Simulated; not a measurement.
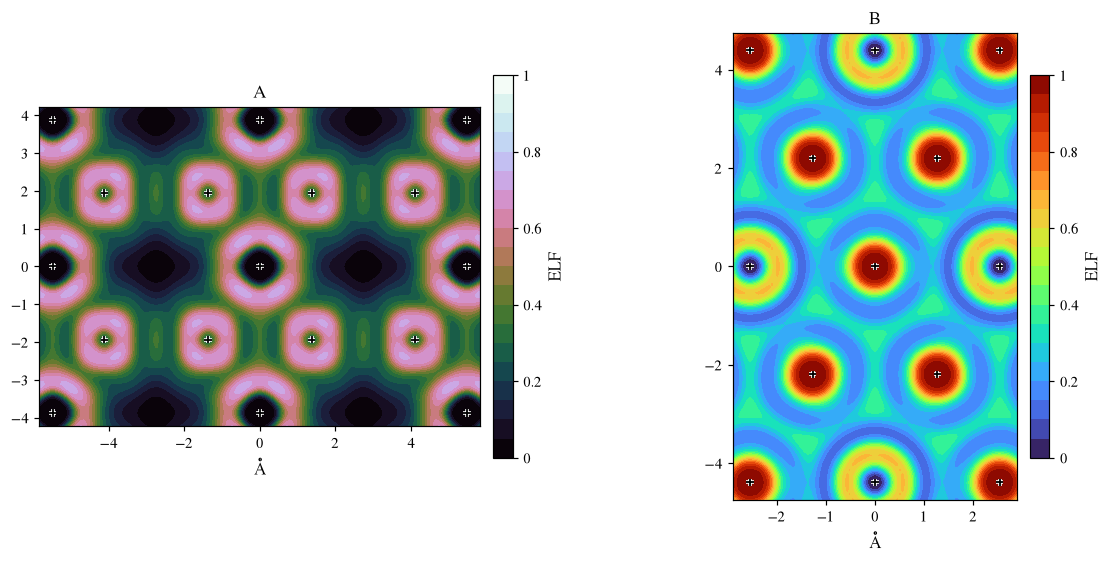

The electron localisation function of 2 systems, each on a plane through atoms (crosses mark nuclei in the plane).

All numbers below come from DFT r2SCAN, scalar-relativistic, plane waves, PAW.

System 1: PIr₂, the (101) plane of the conventional cell. Space group Fm-3m; computed pressure about 12 GPa in this cell; computed without spin polarisation.

System 2: TiCo₃, the (111) plane of the conventional cell. Space group Pm-3m; spin-polarised.

**Match each panel to its system.**

Panel A is system 1, PIr₂: the plane holds P and Ir. P–Ir (2.37 Å): the ELF peaks at about 0.70 in the valence shell of P, 0.8 Å from its nucleus, and is about 0.45 at the midpoint. Panel B is system 2, TiCo₃: the plane holds Ti and Co. Ti–Co (2.54 Å): the ELF is about 0.25 at the midpoint (no shared electron pair shows on this line).

Time and hardware: of two timed runs behind this, the shorter needed 27 s of wall time and the longer 6.6 min, on one thread of Intel Xeon Platinum 8259CL (Skylake/Cascade Lake) or Intel Xeon Platinum 8488C (Sapphire Rapids). Shared hosts; development build.
